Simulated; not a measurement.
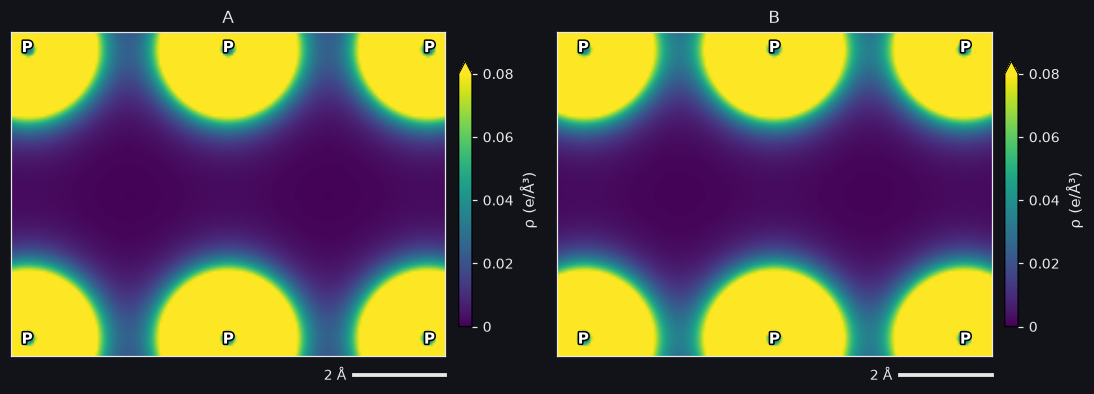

P. The valence pseudo-density of two cells that differ in size and shape, on the (11̄0) plane of each (indices in the axes of the calculation cell), at one length scale and on one colour scale: A has 88.1 Å³ an atom and B 83.7.

Space group P4/mmm; computed without spin polarisation.

Level of theory: DFT PBEsol+D3(BJ), scalar-relativistic, plane waves, PAW.

The larger cell:

```cif
data_structure
_symmetry_space_group_name_H-M 'P 1'
_symmetry_Int_Tables_number 1
_cell_length_a 4.4866
_cell_length_b 4.4866
_cell_length_c 4.3780
_cell_angle_alpha 90.000
_cell_angle_beta 90.000
_cell_angle_gamma 90.000
_cell_volume 88.13
loop_
_atom_site_label
_atom_site_type_symbol
_atom_site_fract_x
_atom_site_fract_y
_atom_site_fract_z
_atom_site_occupancy
P1 P 0.00000 0.00000 0.00000 1
```

The smaller cell: a = 4.487 Å, b = 4.487 Å, c = 4.159 Å, α = 90.00°, β = 90.00°, γ = 90.00°.

What changes from the larger cell to the smaller?

Answer. From the larger cell to the smaller, the shortest P–P contact goes from 4.38 to 4.16 Å, and the density at its midpoint from 0.02 to 0.03 e/Å³; the pressure goes from −3.2 to −3.6 GPa.

Cost: of two timed runs behind this (PBEsol+D3(BJ) single point), the shorter took 5 s of wall time and the longer 5.2 s, on one thread of Intel Xeon Platinum 8488C (Sapphire Rapids). Launch command: `dft run input.yaml --threads 1 --pin off --max-ram 2560MiB --backend cpu --events-out ev --progress --plain --runs-dir out`. The hosts were shared with other jobs. The program was a development build.
